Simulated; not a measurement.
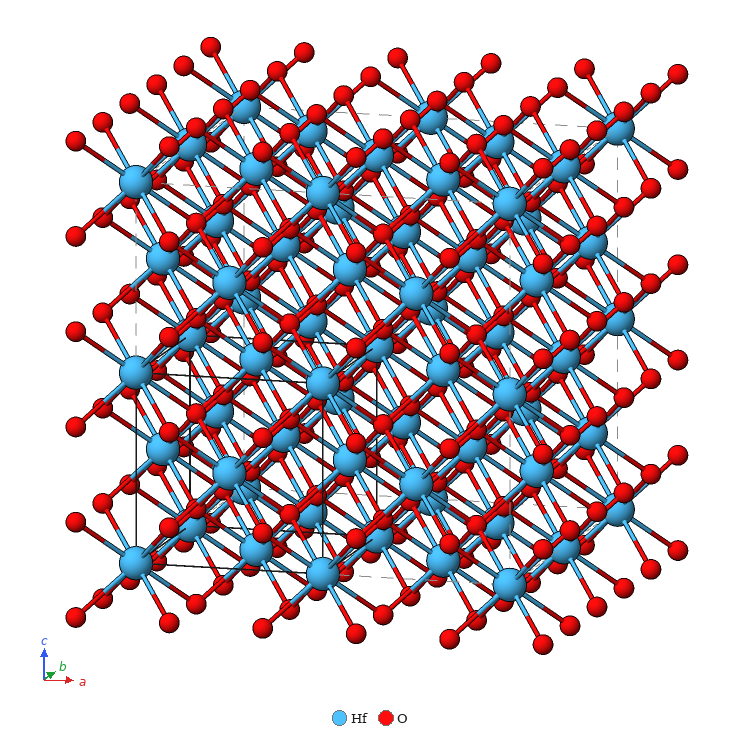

We look at a ball-and-stick model of the crystal slightly off an axis. The solid box is one conventional unit cell, and 2×2×2 cells are shown. A few atoms beyond the faces are included.

The composition is HfO2.

### What structure family is shown?

Fluorite (CaF₂ type).

### What are the neighbours of O?

Four Hf in a tetrahedral arrangement.

### What is the topology of the bonding, in broad terms?

The bonds build a three-dimensional framework.

Its origin is a structure as deposited in the Crystallography Open Database. The cell was then strained or its atoms displaced on purpose. A calculation with the program used it as input.

Time and hardware: the PBEsol phonon run behind this took 35 s of wall time on one thread of Arm Neoverse V2, with a peak memory of 0.56 GiB. The host was shared, so the time is rough. The program was a development build.
